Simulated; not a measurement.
# CsFe$_{2}$As$_{2}$: what the electrons do

Space group I4/mmm; spin-polarised. Net moment 3.0 μB in the 5-atom cell of the calculation; other magnetic orders weren't tried. r2SCAN tends to overestimate the moments of metals. The cell comes from a database of computed structures, not from a measurement.

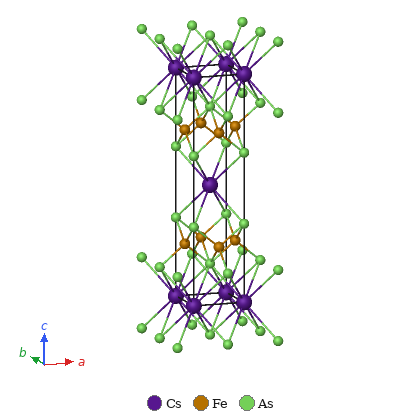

The conventional cell.

Input

```
crystal:
  lattice:
    - [0.0, -3.6716715146, 0.0]
    - [3.6716715146, 0.0, 0.0]
    - [-1.8358357573, 1.8358357573, 8.0064421533]
  atoms:
    - { symbol: Cs, position: [0.0, 0.0, 0.0] }
    - { symbol: Fe, position: [0.75, 0.25, 0.5], spin: 4.0 }
    - { symbol: Fe, position: [0.25, 0.75, 0.5], spin: 4.0 }
    - { symbol: As, position: [0.65563212, 0.65563212, 0.31126424] }
    - { symbol: As, position: [0.34436788, 0.34436788, 0.68873576] }
magnetization:
  spin_polarized: true
basis:
  ecutwfc: 500
  fft_grid_basis: typed
kpoints:
  mp_grid: { grid: [10, 10, 10] }
hamiltonian:
  xc: r2scan
  pseudopotentials: { kind: paw }
scf:
  occupations: { method: gaussian, width: 0.05 }
output:
  forces: true
  stress: true
  eigenvalues: true
  bader: true
  write_density: true
  volumetric_format: npy
  populations: true
  elf: true
```

Run with:

```sh
dft run input.yaml --threads 2 --pin off --max-ram 4096MiB --backend cpu --events-out ev --progress --plain --runs-dir out
```

The picture shows the conventional cell (a = 3.67 Å, b = 3.67 Å, c = 16.01 Å, α = 90.00°, β = 90.00°, γ = 90.00°).

All numbers below come from DFT r2SCAN, scalar-relativistic, plane waves, PAW.

Core electrons are frozen (PAW), so the maps are meaningful between the atoms, not at the nuclei.

### 1. Bonding charge

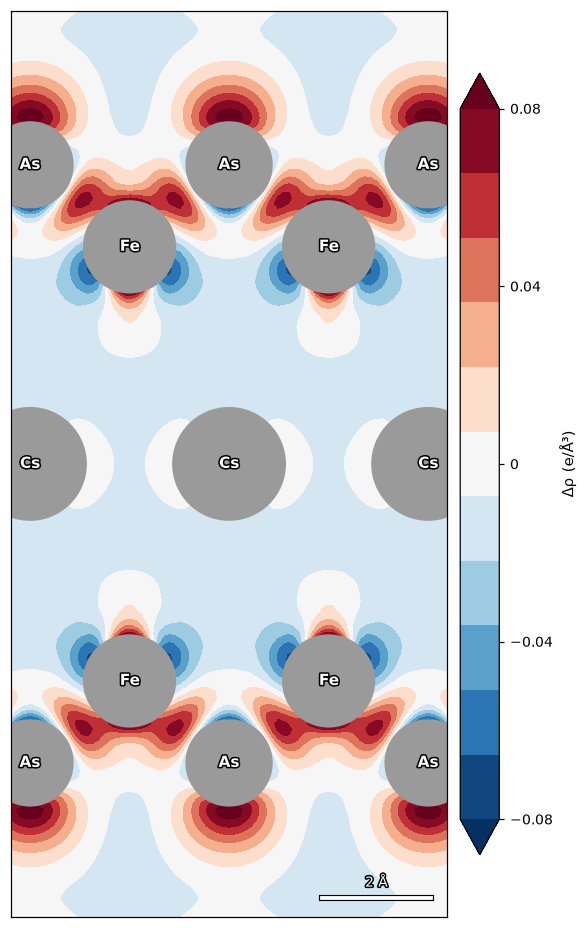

Deformation density (self-consistent density less superposed neutral spherical atoms): a map on the (100) plane of the conventional cell, with grey discs over the atomic cores. Cores are masked to 1.0 Å (Cs), 0.9 Å (Fe) and 0.8 Å (As).

> What does the deformation density say about the bonding?

As–Fe (2.38 Å): Δρ is +0.07 e/Å³ at the midpoint.
- Fe–Fe (2.60 Å): Δρ is +0.04 e/Å³ at the midpoint (this contact isn't in the plane drawn).
- As–Cs (3.60 Å): Δρ is about zero at the midpoint, so little or no bond charge builds up halfway (this contact isn't in the plane drawn).
- Over the whole cell, outside the masked cores, the largest gain, 0.09 e/Å³, lies 0.9 Å from an arsenic nucleus, and the largest loss lies at the edge of the masked cores of Fe and As.
- In all about 0.19 e an atom is rearranged against the free atoms.
- Bader charges: Cs +0.71, Fe +0.35 and As −0.70 e.

### 2. States by energy

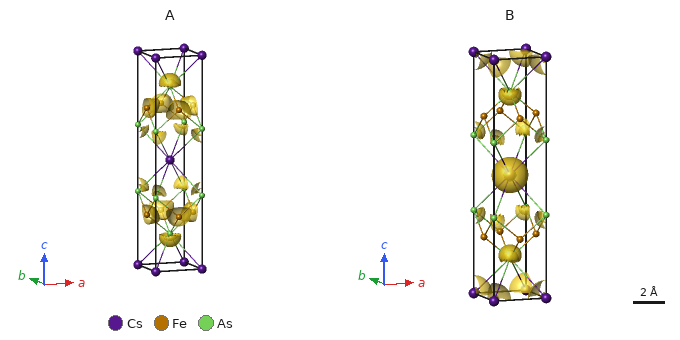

CsFe$_{2}$As$_{2}$: densities of the states in two energy windows, as isosurfaces (each at a level of its own) in the conventional cell.

> The windows, about the Fermi level, are −13.2 to −8.9 eV and −5.5 to −3.6 eV. Which panel shows which?

Panel A: −5.5 to −3.6 eV, the lower third of the occupied valence band, mainly As 4p (45 %) and Fe 3d (40 %).
Panel B: −13.2 to −8.9 eV, a separate group of bands, mainly Cs 5p (60 %) and As 4s (30 %).
The characters are Löwdin shares on a minimal set of atomic orbitals.

### 3. Taking out a sublattice

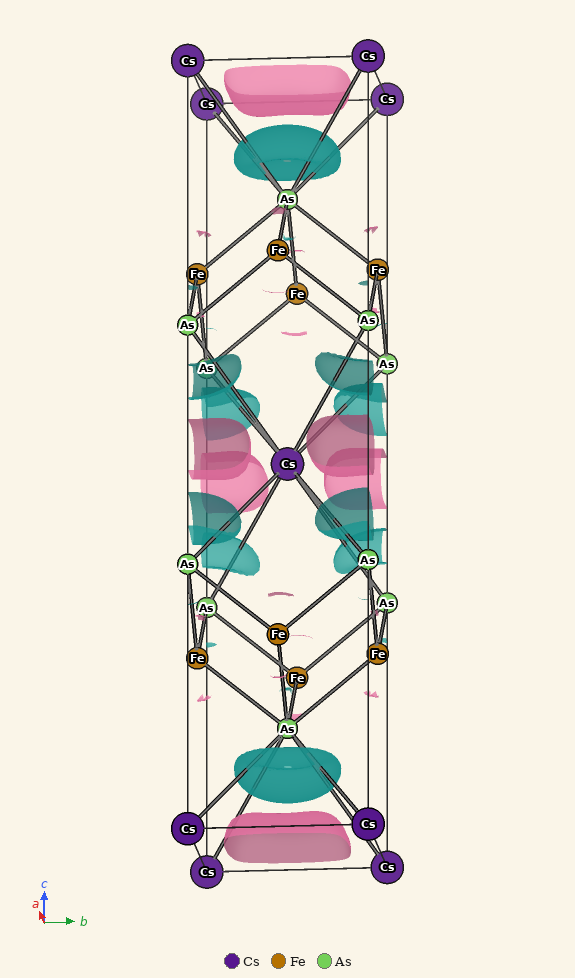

Density of the crystal less the densities of its Cs sublattice and of the rest (Fe and As), each computed alone with the atoms in place (the rest with spin, the Cs sublattice without): teal surfaces at +0.015 and pink ones at −0.015 e/Å³, in the conventional cell seen at an oblique angle (the regions close to the nuclei are left out). Cores are masked to 1.0 Å (Cs), 0.9 Å (Fe) and 0.8 Å (As).

> How does charge move when the Cs sublattice is put in?

Over the whole cell, outside the masked cores, the largest gain, 0.04 e/Å³, lies 1.1 Å from an arsenic nucleus, and the largest loss, 0.03 e/Å³, lies 2.5 Å from an arsenic nucleus and 2.6 Å from a caesium one.
About 0.4 e is rearranged for each Cs atom.
By Bader's partition Cs carries +0.71 e, so it gives electrons to the rest.

> What is E(crystal) − E(Cs sublattice) − E(rest) for each Cs atom?

E(crystal) − E(Cs sublattice) − E(rest) is −2.8 eV for each Cs atom (negative: bound). The references are the frozen sublattices, not the elements, so this isn't a formation energy. A moment in a sublattice run without spin would make it less negative.

### 4. Putting it together

Charge passes from Cs (Pauling electronegativity 0.79, the largest loss an atom) to As (2.18, the largest gain), the direction that the scale predicts; the Bader charges fall short of whole formal charges, as they usually do.

Run times: 4 timed runs behind this took 23 s to 6.9 min of wall time each, on 2 threads of Arm Neoverse N1. The hosts were shared, so the times are rough. The program was a development build.
